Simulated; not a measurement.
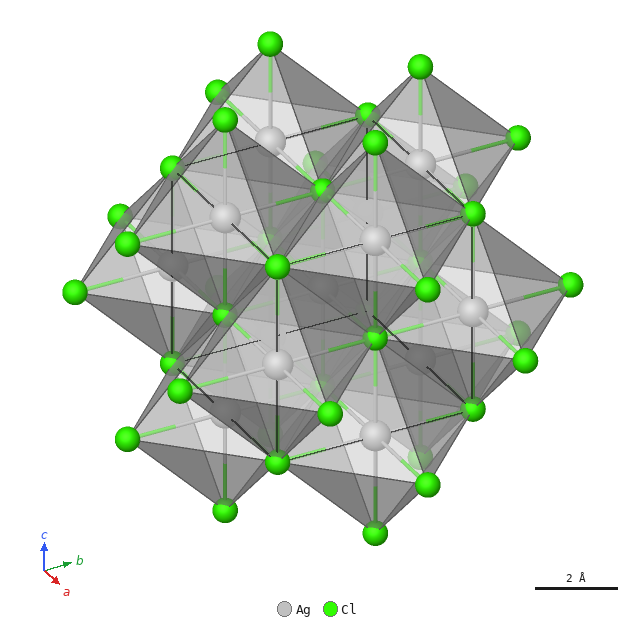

This polyhedral model is shown from a general direction. Thin lines show the drawn cell (a repeat of the simulation cell), with boundary atoms drawn in all their periodic places. Some atoms of the next cells are drawn as well. Cell: a = 5.435 Å, b = 5.435 Å, c = 5.546 Å, α = 90.00°, β = 90.00°, γ = 90.00°.

What structure is drawn here?

The compound is AgCl. Strictly the space group is I4/mmm (No. 139, within 0.01 Å). It is a distorted form of a face-centred cubic structure, space group Fm-3m (No. 225) within 0.25 Å: rock salt (NaCl type). Content of the cell: 4 Ag, 4 Cl (Z = 4). The polyhedra are AgCl6 octahedra; they share corners and edges. About every Ag there are six Cl in an octahedral arrangement at about 2.7 to 2.8 Å. About every Cl there are six Ag in an octahedral arrangement at about 2.7 to 2.8 Å. The bonds build a three-dimensional framework.

The starting point was a structure as deposited in the Crystallography Open Database. The cell was then strained or its atoms displaced on purpose. The program was used for an electronic-structure calculation on it.

The run behind this (2 atoms in its input) took 2.4 s of wall time on one thread of Intel Xeon 6975P-C (Granite Rapids), with a peak memory of 0.44 GiB. Command: `dft run input.yaml --threads 1 --pin off --max-ram 3072MiB --backend cpu --events-out ev --progress --plain --runs-dir out`. The host was shared, and the program was a development build.
